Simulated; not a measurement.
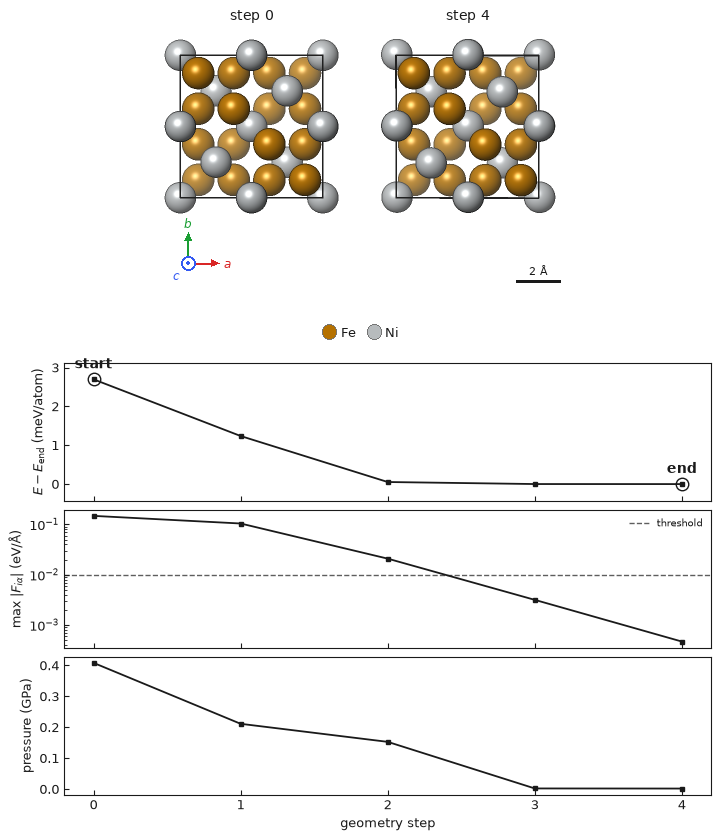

First and last geometry of a relaxation of a crystal of Fe2Ni (set up in Fd-3m), with the history of the run. The picture is a spheres-only view of the conventional cell (4 times the calculation's cell), seen along the c axis. Lengths and directions refer to the drawn axes.

Case: ferrimagnetic in the cell, signs +++---.

These are results of an electronic-structure code, DFT PBE, scalar-relativistic, plane waves, PAW, not measurements.

Input file:
```yaml
crystal:
  lattice:
    - [0.0, 3.264143, 3.264143]
    - [3.264143, 0.0, 3.264143]
    - [3.264143, 3.264143, 0.0]
  atoms:
    - { symbol: Fe, position: [0.125, 0.125, 0.625], spin: 4.0 }
    - { symbol: Fe, position: [0.125, 0.625, 0.125], spin: 4.0 }
    - { symbol: Fe, position: [0.625, 0.125, 0.125], spin: 4.0 }
    - { symbol: Fe, position: [0.125, 0.125, 0.125], spin: -4.0 }
    - { symbol: Ni, position: [0.75, 0.75, 0.75], spin: -2.0 }
    - { symbol: Ni, position: [0.5, 0.5, 0.5], spin: -2.0 }
basis:
  ecutwfc: 420
kpoints:
  mp_grid: { grid: [10, 10, 10] }
hamiltonian:
  xc: pbe
scf:
  occupations: { method: gaussian, width: 0.1 }
  lower_state_search: "off"
output:
  forces: true
  stress: true
  eigenvalues: true
  populations: true
magnetization:
  spin_polarized: true
relax:
  adjacent_minimum: "off"
  f_tol: 0.01
  max_steps: 60
  cell: { stress_tol: 0.05 }
```

Run as
```bash
dft run input.yaml --threads 1 --pin off --max-ram 2560MiB --backend cpu --events-out ev --progress --plain --runs-dir out
```

Read the history and describe the run.

Answer. The run was cut off at its time limit before it had confirmed the relaxation, so the last structure need not be the relaxed one. The largest moves relative to the cell, 0.058 Å, are those of Ni5 and Ni6. Ni6 goes along [1 1 1]. Fe stays in place. Cell: a = b = c 6.528 → 6.535 Å (+0.1 %), α 90.0° → 90.2°, β 90.0° → 90.2°, γ 90.0° → 90.2°. Volume +0.3 %. Near-neighbour distances that change, for instance: Ni5–Ni6 2.827 → 2.706 Å, Fe1–Ni5 2.706 → 2.755 Å, Ni5–Ni6 (another image) 2.827 → 2.873 Å, Fe1–Ni5 (another image) 2.706 → 2.680 Å. The space group (tolerance 0.01 Å) goes from Fd-3m (No. 227) to R-3m (No. 166). Over 4 geometry steps the energy falls by 2.7 meV per atom. Largest force component: 0.15 eV/Å at the start, 0.00047 eV/Å at the end. The pressure goes from 0.41 to 0.00 GPa. The program noted that the starting moments weren't kept. Cost: 12 min on 1 thread of Arm Neoverse V1, with other jobs on the host, peak memory 0.98 GiB.

```tsv
step	E − E(0), meV/atom	largest force component, eV/Å	pressure, GPa	volume, Å³/atom
0	0.00	0.1482	0.41	11.593
1	-1.46	0.1045	0.21	11.607
2	-2.64	0.0209	0.15	11.621
3	-2.70	0.0032	0.00	11.630
4	-2.70	0.0005	0.00	11.630
```
